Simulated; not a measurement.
**Geometry relaxation, with input and output: AlGa3N4**

The run: geometry relaxation of AlGa3N4 (8 atoms in the cell). Method and program: DFT PBEsol, scalar-relativistic, plane waves, PAW, no spin polarisation.

The structure derives from a Materials Project entry. It belongs to a series of runs on one base structure; here: cell and atoms relaxed tightly for response.

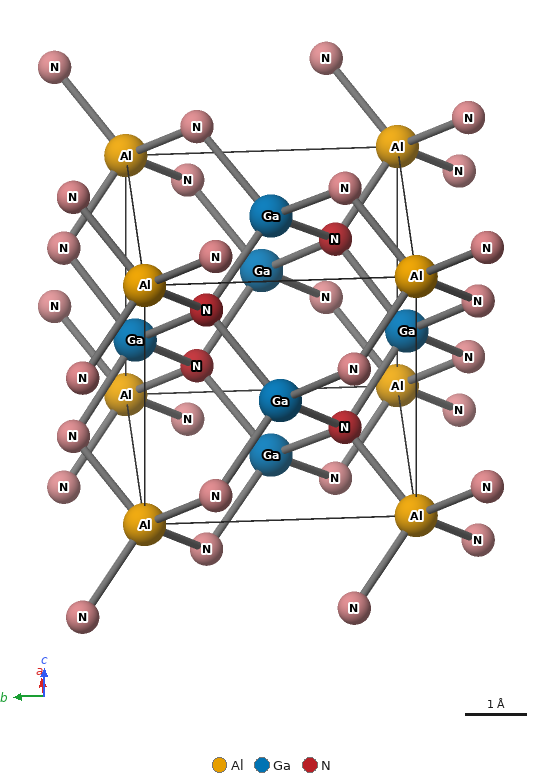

Fig. 1: The structure as given in the input (ball-and-stick view of the cell of the calculation, seen at an oblique angle; neighbours outside the cell are drawn fainter). An atom can appear more than once, as a periodic image. Near neighbours in the periodic cell (some may lie outside the picture): Al has 4 N at 1.90 Å; Ga has 4 N at 1.95 Å; N has 1 Al at 1.90 Å and 3 Ga at 1.95 Å.

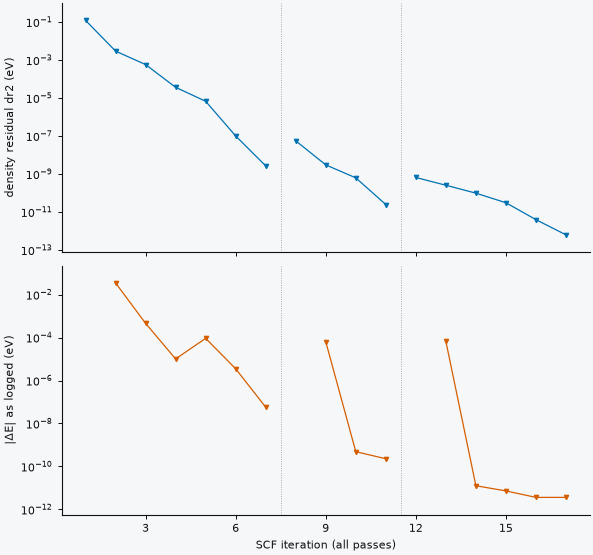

Fig. 2: Convergence of the self-consistent field: density residual dr2 and size of the energy change against the SCF iteration. The dotted lines part the SCF passes of the relaxation: geometry steps, rejected trials and re-solves on a re-selected basis. The passes take 7, 4 and 6 iterations.

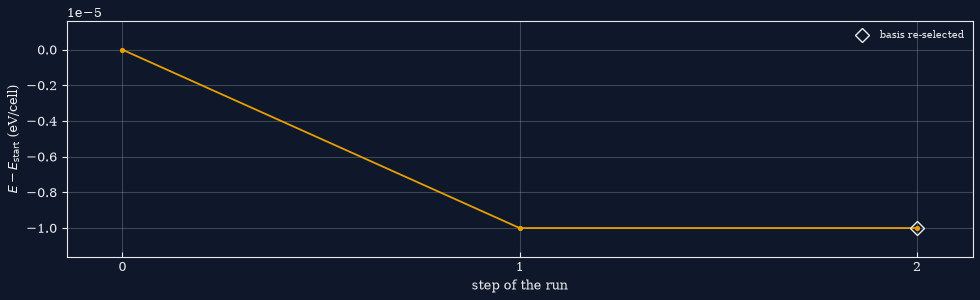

Fig. 3: Progress of the relaxation, step by step (the first geometry is step 0 here and step 1 in the log). The atoms keep their places (all moves are under 0.005 Å). The cell doesn't change. The space group stays P-43m (No. 215). After 1 geometry step the energy has fallen by next to nothing (0.0 meV per cell of the calculation). The pressure goes from −0.01 to −0.01 GPa. A last SCF at the same geometry on a re-selected plane-wave basis shifts the energy by next to nothing (0.0 meV per cell of the calculation).

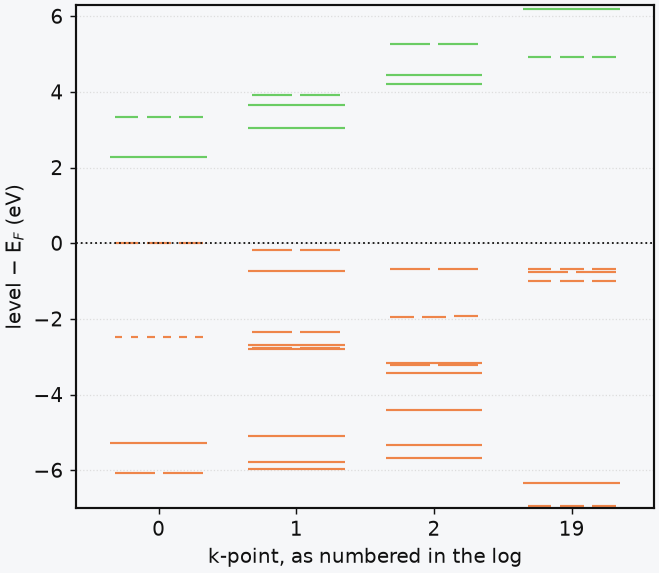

Fig. 4: Kohn–Sham levels near the Fermi level (dotted) at the few k-points that the log prints; levels within 0.02 eV of each other stand side by side. Among these points the highest filled and lowest empty levels are 2.29 eV apart, which is the gap on the mesh.

The input that produced these results follows, with the program's output.

## Input
```yaml
crystal:
  lattice:
    - [4.467627936, 0.0, 0.0]
    - [0.0, 4.467627936, 0.0]
    - [0.0, 0.0, 4.467627936]
  atoms:
    - { symbol: Al, position: [0.0, 0.0, 0.0] }
    - { symbol: Ga, position: [0.5, 0.5, 0.0] }
    - { symbol: Ga, position: [0.5, 0.0, 0.5] }
    - { symbol: Ga, position: [0.0, 0.5, 0.5] }
    - { symbol: "N", position: [0.7550309208, 0.7550309208, 0.2449690792] }
    - { symbol: "N", position: [0.7550309208, 0.2449690792, 0.7550309208] }
    - { symbol: "N", position: [0.2449690792, 0.7550309208, 0.7550309208] }
    - { symbol: "N", position: [0.2449690792, 0.2449690792, 0.2449690792] }
basis:
  ecutwfc: 420
kpoints:
  mp_grid: { grid: [6, 6, 6] }
hamiltonian:
  xc: pbesol
scf:
  occupations: { method: fixed }
output:
  forces: true
  stress: true
  eigenvalues: true
relax:
  adjacent_minimum: "off"
  f_tol: 0.001
  max_steps: 60
  cell: { stress_tol: 0.01 }
```

Command:
```bash
dft run input.yaml --threads 4 --pin off --max-ram 12288MiB --backend cpu --events-out ev --progress --plain --runs-dir out
```

## The program's output
```
Engine: dft, x86_64-unknown-linux-gnu
Pseudopotentials: kind: paw
Pseudopotential: Al, paw, valence charge 3, recommended cutoff 420 eV (normal), Al.paw
Pseudopotential: Ga, paw, valence charge 13, recommended cutoff 420 eV (normal), Ga.paw
Pseudopotential: N, paw, valence charge 5, recommended cutoff 420 eV (normal), N.paw
Functional definition: PBEsol
  exchange = pbesol_x
  correlation = pbesol_c
Crystal: 8 atoms, lattice volume = 89.173 Å³
Basis set: ecut = 420 eV, 1743 PW (Γ), exchange–correlation on 60×60×60 points (8 copies of the dense FFT grid, shifted against one another)
Bands: 39, of which v1, the nominal top of the filled ones, is band 31 counted from 1 (30 counted from 0)
Symmetry: 24 space group operations
Space group: P-43m (ITA 215), of the structure as read, at distance tolerance 4.5e-5 Å
k-points: 20 of 216 (time reversal used)
Non-local potential: Al, projectors of the file, l = 0: 2, l = 1: 2, l = 2: 1
Non-local potential: Ga, projectors of the file, l = 0: 2, l = 1: 2, l = 2: 3, l = 3: 1
Non-local potential: N, projectors of the file, l = 0: 2, l = 1: 2, l = 2: 1
PAW form: soft (Blöchl's): semilocal exchange-correlation on the pseudo side does not see the compensation charge
PAW frozen core: Al, regenerated for the run's functional, and the local potential with it (the file was generated under x = pbe(κ = 0.804, μ = 0.2195149727645171), c = pbe(β = 0.06672455060314922))
PAW frozen core: Ga, regenerated for the run's functional, and the local potential with it (the file was generated under x = pbe(κ = 0.804, μ = 0.2195149727645171), c = pbe(β = 0.06672455060314922))
PAW frozen core: N, regenerated for the run's functional, and the local potential with it (the file was generated under x = pbe(κ = 0.804, μ = 0.2195149727645171), c = pbe(β = 0.06672455060314922))
PAW one-centre angular grid: Al, 110 points (default); XC on 64 Gauss nodes
PAW one-centre angular grid: Ga, 590 points (default); XC on 64 Gauss nodes
PAW one-centre angular grid: N, 110 points (default); XC on 64 Gauss nodes
Initial density: superposition of atomic densities (neutral atoms: chi_scale 0, normalization atom), corrected by the library's trained network
Initial wavefunctions: pseudopotential atomic-orbital guess
Functional: x = pbesol(κ = 0.804, μ = 0.12345679012345678), c = pbesol(β = 0.046)
SCF iter   1: F=—  HF=-13274.444915 eV  |F-HF|=—  |Δ(HF+E_count)|=         —  Δρ=1.18e-2  dr2=1.23e-1  ethr=1.77e-3  ⟨swp⟩=5.0  Hψ=2666  notcnv=0  defer=102
preconditioner: auto → Resta (q_TF=auto, 2.568 Å⁻¹)  ε∞=4.7  [insulator: Δε(μ)=2.204 eV  Ē_g=16.097 eV  n_scr=26 (ndim 8)  ℏωp=31.0 eV  f_vac=0.000  ε∞_Penn≈4.7]
SCF iter   2: F=—  HF=-13274.409924 eV  |F-HF|=—  |Δ(HF+E_count)|=   3.50e-2  Δρ=1.82e-3  dr2=2.95e-3  ethr=1.98e-4  ⟨swp⟩=2.0  Hψ=1161  notcnv=0  defer=112
SCF iter   3: F=—  HF=-13274.409465 eV  |F-HF|=—  |Δ(HF+E_count)|=   4.59e-4  Δρ=8.64e-4  dr2=5.79e-4  ethr=4.75e-6  ⟨swp⟩=2.2  Hψ=1074  notcnv=0  defer=112
SCF iter   4: F=—  HF=-13274.409455 eV  |F-HF|=—  |Δ(HF+E_count)|=   1.01e-5  Δρ=2.06e-4  dr2=3.67e-5  ethr=9.34e-7  ⟨swp⟩=3.0  Hψ=1484  notcnv=0  defer=110
SCF iter   5: F=—  HF=-13274.409363 eV  |F-HF|=—  |Δ(HF+E_count)|=   9.23e-5  Δρ=1.11e-4  dr2=6.77e-6  ethr=5.92e-8  ⟨swp⟩=2.0  Hψ=1327  notcnv=0  defer=69
SCF iter   6: F=—  HF=-13274.409367 eV  |F-HF|=—  |Δ(HF+E_count)|=   3.52e-6  Δρ=1.24e-5  dr2=1.01e-7  ethr=1.09e-8  ⟨swp⟩=3.0  Hψ=1428  notcnv=0  defer=69
SCF iter   7: F=-13274.409367 eV  HF=-13274.409367 eV  |F-HF|=2.98e-9  |Δ(HF+E_count)|=   5.76e-8  Δρ=2.21e-6  dr2=2.70e-9  ethr=1.61e-10  ⟨swp⟩=10.6  Hψ=3322  notcnv=0
SCF 1 converged in 7 iterations: F = -13274.409367 eV  dr2 = 2.70e-9
  greatest PAW one-centre occupation: 0.995 electrons in one spin orbital (limit 2), on the Ga atom at site 1 (counted from 0), in its partial waves of l = 2
relax step   1: F+E_penalty+E_count = -13274.40936656 eV  Δ(F+E_penalty+E_count) = +0.000e0 eV  max|allowed force component| = 3.408e-5 eV/Å  Δτ_max = 0.0000 Å  P = -0.012 GPa  Ω = 89.173 Å³  (7 SCF iters, dr2 threshold 1.00e-7 eV, accepted)
Crystal: 8 atoms, lattice volume = 89.169 Å³
Initial density: handed on by an earlier stage of this run
Initial wavefunctions: those handed on with the density
iter 1 solved again at ethr=8.98e-11 eV; its pass at ethr=3.10e-3 eV (dr2=5.57e-8 eV) is discarded
SCF iter   1: F=—  HF=-13274.409442 eV  |F-HF|=—  |Δ(HF+E_count)|=         —  Δρ=7.61e-6  dr2=5.59e-8  ethr=8.98e-11  ⟨swp⟩=1.9  Hψ=2799  notcnv=0
preconditioner: auto → Resta (q_TF=auto, 2.568 Å⁻¹)  ε∞=4.7  [insulator: Δε(μ)=2.290 eV  Ē_g=16.121 eV  n_scr=26 (ndim 8)  ℏωp=31.0 eV  f_vac=0.000  ε∞_Penn≈4.7]
SCF iter   2: F=—  HF=-13274.409377 eV  |F-HF|=—  |Δ(HF+E_count)|=   6.42e-5  Δρ=2.19e-6  dr2=3.04e-9  ethr=8.98e-11  ⟨swp⟩=2.0  Hψ=1333  notcnv=0
SCF iter   3: F=—  HF=-13274.409377 eV  |F-HF|=—  |Δ(HF+E_count)|=  4.89e-10  Δρ=1.13e-6  dr2=6.29e-10  ethr=1.00e-12  ⟨swp⟩=5.0  Hψ=2948  notcnv=0
SCF iter   4: F=-13274.409377 eV  HF=-13274.409377 eV  |F-HF|=7.28e-12  |Δ(HF+E_count)|=  2.29e-10  Δρ=1.88e-7  dr2=2.49e-11  ethr=1.00e-12  ⟨swp⟩=4.0  Hψ=2337  notcnv=0
SCF 2 converged in 4 iterations: F = -13274.409377 eV  dr2 = 2.49e-11
  greatest PAW one-centre occupation: 0.995 electrons in one spin orbital (limit 2), on the Ga atom at site 3 (counted from 0), in its partial waves of l = 2
relax step   2: F+E_penalty+E_count = -13274.40937747 eV  Δ(F+E_penalty+E_count) = -1.091e-5 eV  max|allowed force component| = 5.011e-5 eV/Å  Δτ_max = 0.0000 Å  P = -0.005 GPa  Ω = 89.169 Å³  energy of the carried Pulay correction = +1.073e-5 eV  (4 SCF iters, dr2 threshold 3.87e-10 eV, accepted)
Initial wavefunctions: pseudopotential atomic-orbital guess (no wavefunctions were taken with the density)
iter 1 solved again at ethr=2.65e-8 eV; its pass at ethr=3.10e-3 eV (dr2=1.65e-5 eV) is discarded
SCF iter   1: F=—  HF=-13274.409444 eV  |F-HF|=—  |Δ(HF+E_count)|=         —  Δρ=1.48e-6  dr2=6.58e-10  ethr=2.65e-8  ⟨swp⟩=3.2  Hψ=4785  notcnv=0  defer=112
eigensolver tolerance schedule: the retry pair's looser diagonalisation over-reported the residual by 25017.10 of it (diagonalisation noise at 0.27 of the residual, at the tolerance the schedule requests for it); recorded, not acted on — ethr = c·dr2/N_el stays at c = 1.0e-1
preconditioner: auto → Resta (q_TF=auto, 2.568 Å⁻¹)  ε∞=4.7  [insulator: Δε(μ)=2.290 eV  Ē_g=16.126 eV  n_scr=26 (ndim 8)  ℏωp=31.0 eV  f_vac=0.000  ε∞_Penn≈4.7]
SCF iter   2: F=—  HF=-13274.409377 eV  |F-HF|=—  |Δ(HF+E_count)|=   6.69e-5  Δρ=8.78e-7  dr2=2.57e-10  ethr=1.06e-12  ⟨swp⟩=3.0  Hψ=1940  notcnv=0  defer=94
SCF iter   3: F=—  HF=-13274.409377 eV  |F-HF|=—  |Δ(HF+E_count)|=  1.27e-11  Δρ=5.70e-7  dr2=9.85e-11  ethr=1.00e-12  ⟨swp⟩=1.0  Hψ=713  notcnv=0  defer=94
SCF iter   4: F=—  HF=-13274.409377 eV  |F-HF|=—  |Δ(HF+E_count)|=  7.28e-12  Δρ=3.22e-7  dr2=3.08e-11  ethr=1.00e-12  ⟨swp⟩=1.0  Hψ=713  notcnv=0  defer=94
SCF iter   5: F=—  HF=-13274.409377 eV  |F-HF|=—  |Δ(HF+E_count)|=  3.64e-12  Δρ=1.11e-7  dr2=3.97e-12  ethr=1.00e-12  ⟨swp⟩=1.0  Hψ=713  notcnv=0  defer=94
SCF iter   6: F=-13274.409377 eV  HF=-13274.409377 eV  |F-HF|=0.00e0  |Δ(HF+E_count)|=  3.64e-12  Δρ=4.48e-8  dr2=6.30e-13  ethr=1.00e-12  ⟨swp⟩=10.9  Hψ=3710  notcnv=0
SCF 3 converged in 6 iterations: F = -13274.409377 eV  dr2 = 6.30e-13
  greatest PAW one-centre occupation: 0.995 electrons in one spin orbital (limit 2), on the Ga atom at site 2 (counted from 0), in its partial waves of l = 2
relax step   3: F+E_penalty+E_count = -13274.40937747 eV  Δ(F+E_penalty+E_count) = -1.455e-11 eV  max|allowed force component| = 5.095e-5 eV/Å  Δτ_max = 0.0000 Å  P = -0.005 GPa  Ω = 89.169 Å³  stress off target by 5.28e-3 GPa  SCF on the basis re-selected at this cell (its energy is not comparable with the rows above)  (6 SCF iters)
basis re-selected at this cell: Δ(F+E_penalty+E_count) = -1.455e-11 eV, ΔP = -0.000 GPa vs the last step (what re-selecting the basis moved, of the pressure what is left beyond the Pulay correction that the steps carried, after the strain that the cell walked since its last selection, with what the two solves' SCF thresholds leave and, on support functions, any second-order correction that the steps lacked; it is no measure of the basis error at this ecutwfc). This SCF's stress stands 5.28e-3 GPa from its target on what of the cell is left free (relax.cell.stress_tol is 1.00e-2 GPa) and its largest allowed force component is 5.10e-5 eV/Å (relax.f_tol is 1.00e-3 eV/Å): within both
SCF converged after 6 iterations
Free energy (F): -13274.409377 eV
Harris-Foulkes:  -13274.409377 eV  (|F-HF|=0.00e0)
Internal energy: -13274.409377 eV  (E = F + TS)
E sigma→0 (E₀):  -13274.409377 eV
Fermi energy:    8.906013 eV
--- Per-component energies (eV) ---
  E_band       = -19.259108
  E_kinetic    = 898.558662
  E_local      = -6509.978602  (includes V_loc(G=0)·N_el)
  E_nonlocal   = 1482.087585
  E_hartree    = 2976.695350
  E_xc         = -483.706125
  E_vxc        = -508.979823  (∫ρ·V_xc dr)
  E_paw        = -6805.493624  (= ΣΔE_a)
  E_vpaw       = -1334.337799  (= ΣTr[D̂ρ^β])
  E_aug_tail   = 0.000173  (compensation charges beyond the density's cutoff)
  E_ewald      = -4835.293264
  E_core_change = 2.720468  (= ΣΔE_core)
  E_smearing   = -0.000000  (= −TS)
  E_closure    = -0.000000  (closes the sum)
  Σ components = -13274.409377   (vs F -13274.409377, Δ=0.00e0)
--- Forces (eV/Å), atoms counted from 1 ---
  atom   1  Al    -0.00000000     0.00000000    -0.00000000
  atom   2  Ga    -0.00000000     0.00000000    -0.00000000
  atom   3  Ga    -0.00000000     0.00000000    -0.00000000
  atom   4  Ga    -0.00000000     0.00000000    -0.00000000
  atom   5  N      0.00005095     0.00005095    -0.00005095
  atom   6  N      0.00005095    -0.00005095     0.00005095
  atom   7  N     -0.00005095     0.00005095     0.00005095
  atom   8  N     -0.00005095    -0.00005095    -0.00005095
  max |Σ_I F_I| component: 6.13e-17 eV/Å
--- Stress (GPa, compression-positive) ---
       -0.005282      -0.000000       0.000000
       -0.000000      -0.005282       0.000000
        0.000000       0.000000      -0.005282
  P = ⅓ Tr σ = -0.0053 GPa (-0.053 kbar)
--- Band table (eV; the first three rows and the last of 20) ---
  k-point 0: bands = ["-6.7740", "-5.5218", "-5.5218", "-5.5218", "-4.2865", "-4.2657", "-4.2657", "-4.2657", "-4.1861", "-4.1861", "-4.0504", "-4.0504", "-4.0504", "-4.0117", "-4.0117", "-3.9520", "-2.5336", "-2.5336", "-2.5336", "2.8198", "2.8198", "3.6218", "6.4245", "6.4245", "6.4245", "6.4305", "6.4305", "6.4305", "8.9060", "8.9060", "8.9060", "11.1960", "12.2389", "12.2389", "12.2389", "15.3503", "15.3503", "17.2896", "19.6669"]
  k-point 1: bands = ["-6.6621", "-5.5565", "-5.5233", "-5.5233", "-4.2816", "-4.2627", "-4.2627", "-4.2403", "-4.1807", "-4.1728", "-4.0810", "-4.0810", "-4.0493", "-4.0236", "-4.0115", "-3.9614", "-2.8278", "-2.4750", "-2.4750", "2.9358", "3.1168", "3.8164", "6.1143", "6.1476", "6.1476", "6.2079", "6.5690", "6.5690", "8.1776", "8.7179", "8.7179", "11.9457", "12.5538", "12.8280", "12.8280", "15.5716", "15.8425", "17.5657", "19.1299"]
  k-point 2: bands = ["-6.3625", "-5.6875", "-5.5262", "-5.5262", "-4.2506", "-4.2478", "-4.2478", "-4.1962", "-4.1476", "-4.1468", "-4.1468", "-4.1426", "-4.0439", "-4.0418", "-4.0123", "-3.9855", "-3.4163", "-2.3598", "-2.3598", "3.2368", "3.5807", "4.5049", "5.4657", "5.6749", "5.6749", "5.7379", "6.9614", "6.9614", "6.9746", "8.2186", "8.2186", "13.1071", "13.3433", "14.1611", "14.1611", "16.0475", "16.9210", "17.5909", "18.7199"]
  k-point 19: bands = ["-5.8582", "-5.6616", "-5.6616", "-5.6616", "-4.2749", "-4.2749", "-4.2749", "-4.2013", "-4.2013", "-4.0856", "-4.0856", "-4.0856", "-3.9846", "-3.9846", "-3.9846", "-3.0810", "-3.0810", "-3.0810", "-2.6134", "1.9602", "1.9602", "1.9602", "2.5774", "7.9086", "7.9086", "7.9086", "8.1520", "8.1520", "8.2214", "8.2214", "8.2214", "13.8261", "13.8261", "13.8261", "15.0871", "17.8162", "17.8162", "17.8162", "18.2100"]
--- Relaxed structure (2 steps of the walk, 2 accepted, 1 SCFs on fresh bases) ---
  F+E_penalty+E_count = -13274.40937747 eV   max|allowed force component| = 5.095e-5 eV/Å   (the final SCF, on the basis selected at the relaxed cell)
  cell:  # Å, volume = 89.1692 Å³
    - [4.467572415772743, 1.925929944387236e-34, 1.2839532962581572e-34]
    - [1.925929944387236e-34, 4.467572415772743, -6.419766481290786e-34]
    - [1.2839532962581572e-34, -6.419766481290786e-34, 4.467572415772743]
  atoms:
    - { symbol: Al, position: [1.481198746865327e-24, 1.4811987468976582e-24, 1.4811987468976582e-24] }
    - { symbol: Ga, position: [0.5, 0.5, 1.4811987469155077e-24] }
    - { symbol: Ga, position: [0.5, 1.4811987469138236e-24, 0.5] }
    - { symbol: Ga, position: [1.4811987468150334e-24, 0.5, 0.5] }
    - { symbol: N, position: [0.7550308527431545, 0.7550308527431545, 0.24496914725684527] }
    - { symbol: N, position: [0.7550308527431545, 0.24496914725684527, 0.7550308527431545] }
    - { symbol: N, position: [0.24496914725684527, 0.7550308527431545, 0.7550308527431545] }
    - { symbol: N, position: [0.24496914725684527, 0.24496914725684527, 0.24496914725684527] }
```

## Trajectory as extended XYZ (Å, eV, eV/Å), 3 frames, from step=1 to step=3
```
8
Lattice="4.4676 0.0000 0.0000 0.0000 4.4676 0.0000 0.0000 0.0000 4.4676" Properties=species:S:1:pos:R:3:forces:R:3 step=1 energy=-13274.40937 pressure_GPa=-0.01
Al    0.0000    0.0000    0.0000    0.0000   0.0000   0.0000
Ga    2.2338    2.2338    0.0000    0.0000   0.0000   0.0000
Ga    2.2338    0.0000    2.2338    0.0000   0.0000   0.0000
Ga    0.0000    2.2338    2.2338    0.0000   0.0000   0.0000
N     3.3732    3.3732    1.0944    0.0000   0.0000   0.0000
N     3.3732    1.0944    3.3732    0.0000   0.0000   0.0000
N     1.0944    3.3732    3.3732    0.0000   0.0000   0.0000
N     1.0944    1.0944    1.0944    0.0000   0.0000   0.0000
8
Lattice="4.4676 0.0000 0.0000 0.0000 4.4676 0.0000 0.0000 0.0000 4.4676" Properties=species:S:1:pos:R:3:forces:R:3 step=2 energy=-13274.40938 pressure_GPa=-0.01
Al    0.0000    0.0000    0.0000    0.0000   0.0000   0.0000
Ga    2.2338    2.2338    0.0000    0.0000   0.0000   0.0000
Ga    2.2338    0.0000    2.2338    0.0000   0.0000   0.0000
Ga    0.0000    2.2338    2.2338    0.0000   0.0000   0.0000
N     3.3732    3.3732    1.0944    0.0001   0.0001  -0.0001
N     3.3732    1.0944    3.3732    0.0001  -0.0001   0.0001
N     1.0944    3.3732    3.3732   -0.0001   0.0001   0.0001
N     1.0944    1.0944    1.0944   -0.0001  -0.0001  -0.0001
8
Lattice="4.4676 0.0000 0.0000 0.0000 4.4676 0.0000 0.0000 0.0000 4.4676" Properties=species:S:1:pos:R:3:forces:R:3 step=3 energy=-13274.40938 pressure_GPa=-0.01
Al    0.0000    0.0000    0.0000    0.0000   0.0000   0.0000
Ga    2.2338    2.2338    0.0000    0.0000   0.0000   0.0000
Ga    2.2338    0.0000    2.2338    0.0000   0.0000   0.0000
Ga    0.0000    2.2338    2.2338    0.0000   0.0000   0.0000
N     3.3732    3.3732    1.0944    0.0001   0.0001  -0.0001
N     3.3732    1.0944    3.3732    0.0001  -0.0001   0.0001
N     1.0944    3.3732    3.3732   -0.0001   0.0001   0.0001
N     1.0944    1.0944    1.0944   -0.0001  -0.0001  -0.0001
```

## Key numbers

- outcome: converged
- space group (tolerance 0.01 Å): P-43m (215)
- electrons treated: 62
- free energy: −13274.4094 eV
- Fermi energy: 8.906 eV
- gap on the k-point mesh: 2.29 eV
- pressure: −0.01 GPa
- final volume: 89.17 Å³
- largest force (length of the vector) at the end: under 0.001 eV/Å
- final cell: a = 4.468 Å, b = 4.468 Å, c = 4.468 Å, α = 90.00°, β = 90.00°, γ = 90.00°
- hardware: 4 threads of Intel Xeon (Granite Rapids), 32 GiB of memory available, shared host
- wall time: 2.5 s (CPU time 9 s)
- peak memory: 0.46 GiB
